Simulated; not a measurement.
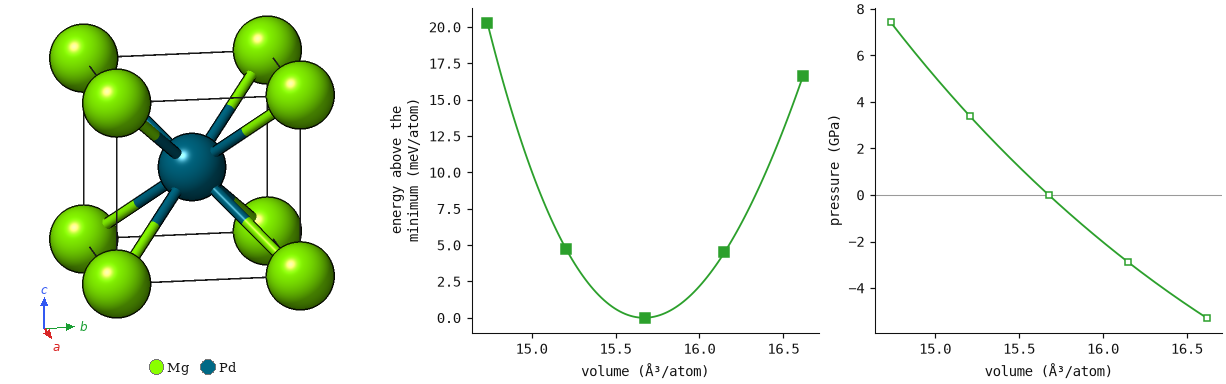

Computed with an electronic-structure code: third-order Birch-Murnaghan fit to density functional energies at scaled volumes of the given relaxed cell, shape and atoms relaxed at each volume (as far as symmetry leaves them free); energies count from the fitted minimum; plane waves with PAW datasets, Γ-centred k mesh. Level: r2SCAN, no spin polarisation.

```tsv
setting	value
wave cutoff	500 eV
k mesh	14×14×14
occupations	Gaussian
smearing width	0.1 eV
```

Cell as given: a = 3.153 Å, b = 3.153 Å, c = 3.153 Å, α = 90.00°, β = 90.00°, γ = 90.00°; 2 atoms.

Figure. Energy above the minimum and pressure against volume for MgPd, space group Pm-3m (No. 221). The conventional cell is drawn beside the plot.

A third-order Birch–Murnaghan fit gives V0 = 15.67 Å³/atom, B0 = 104 GPa and B′ = 4.7. The energy above the minimum is 20.3 meV/atom at volume 14.736 Å³/atom and 16.6 meV/atom at 16.617 Å³/atom; the lowest computed point is at volume 15.677 Å³/atom (0.0 meV/atom). The pressure falls from 7.42 GPa at volume 14.736 Å³/atom to −5.28 GPa at 16.617 Å³/atom, and changes sign near 15.68 Å³/atom. The solid is metallic at every point.

Wall times with 2 atoms in the input, where recorded: r2SCAN single point (4 runs), 7 to 8.8 s each; r2SCAN cell relaxation, 29 s. They ran on one thread of Arm Neoverse V2. The times give a sense of scale, and aren't a controlled comparison. The hosts were shared, and the program was a development build.
